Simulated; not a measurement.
System: TiSi₂, space group Fddd (No. 70).

The given structure:
```xyz
6
Lattice="0.0000 4.0911 4.2480 2.3809 0.0000 4.2480 2.3809 4.0911 0.0000" Properties=species:S:1:pos:R:3 pbc="T T T"
Ti    3.5713    6.1366    6.3721
Ti    2.3809    4.0911    4.2480
Si    1.1904    0.7050    2.1240
Si    1.1904    3.3860    2.1240
Si    2.3809    1.3405    4.2480
Si    2.3809    6.8416    4.2480
```

How it was computed, with an electronic-structure code: all atoms of one element of a crystal moved along a line, all else fixed, by plane-wave density functional theory with PAW datasets, free energies less that of the undisturbed cell; scalar-relativistic. Level: PBEsol, no spin polarisation.

- wave cutoff: 420 eV
- k mesh: 14×14×14
- occupations: Gaussian
- smearing width: 0.15 eV
- k shift: (0, 0, 0) (mesh steps)
- start: relaxed
- moved element: Ti
- direction: (0, 0, 1) (Cartesian unit vector)

Describe the result: the energy change and force along the direction (sum over moved atoms) against displacement. The displacement takes the values −0.500, −0.250, 0.000, 0.375 Å.

The energy rises on both sides of the starting structure, which is therefore the lowest of these points. The energy change is 4.00 eV/cell at displacement −0.500 Å and 2.13 eV/cell at 0.375 Å; the lowest computed point is at displacement 0.000 Å (0.00 eV/cell). The force along the direction (sum over moved atoms) falls from 18.0 eV/Å at displacement −0.500 Å to −12.2 eV/Å at 0.375 Å, and changes sign near 0.00 Å.

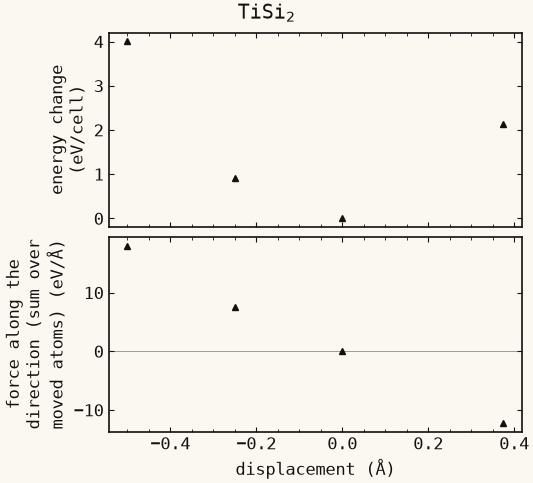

Timing: 4 of the runs behind this (PBEsol single point; inputs of 6 atoms) needed 17 to 82 s of wall time each, on 1 to 2 threads of Arm Neoverse V2 or Intel Xeon 6975P-C (Granite Rapids). Launch command of the longest: `dft run input.yaml --threads 1 --pin off --max-ram 2560MiB --backend cpu --events-out ev --progress --plain --runs-dir out`. The hosts were shared, so the times are rough. The program was a development build.
